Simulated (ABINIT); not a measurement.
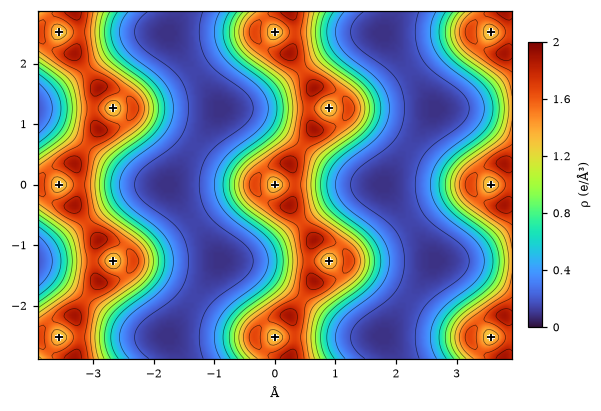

The valence pseudo-density on a plane through atoms (crosses mark nuclei in the plane).

All numbers below come from ABINIT, Kohn-Sham DFT of a periodic cell, r2SCAN, JTH PAW PBE v2.0.

Candidates:
A. C, a = 3.57 Å, b = 3.57 Å, c = 3.57 Å, α = 90.00°, β = 90.00°, γ = 90.00°. Space group Fd-3m.
B. AlN, a = 4.37 Å, b = 4.37 Å, c = 4.37 Å, α = 90.00°, β = 90.00°, γ = 90.00°. Space group F-43m; a cell that goes back to a database of computed crystals (as listed there, or changed since), not necessarily the ambient phase; computed pressure about 4 GPa in this cell.
C. SnTe, a = 6.30 Å, b = 6.30 Å, c = 6.30 Å, α = 90.00°, β = 90.00°, γ = 90.00°. Space group Fm-3m.

Which system is this?

Answer. Candidate A: C on the (101) plane of the conventional cell, which holds C. C–C (1.54 Å): ρ at the midpoint is about 1.7 e/Å³.

Run times: 3 timed runs behind this (r2SCAN single point; inputs of 2 atoms) took 17 to 25 s of wall time each, on one thread of Arm Neoverse V1 or Arm Neoverse V2. Launch command: `abinit run.abi > log 2>&1`. The hosts were shared, so the times are rough.
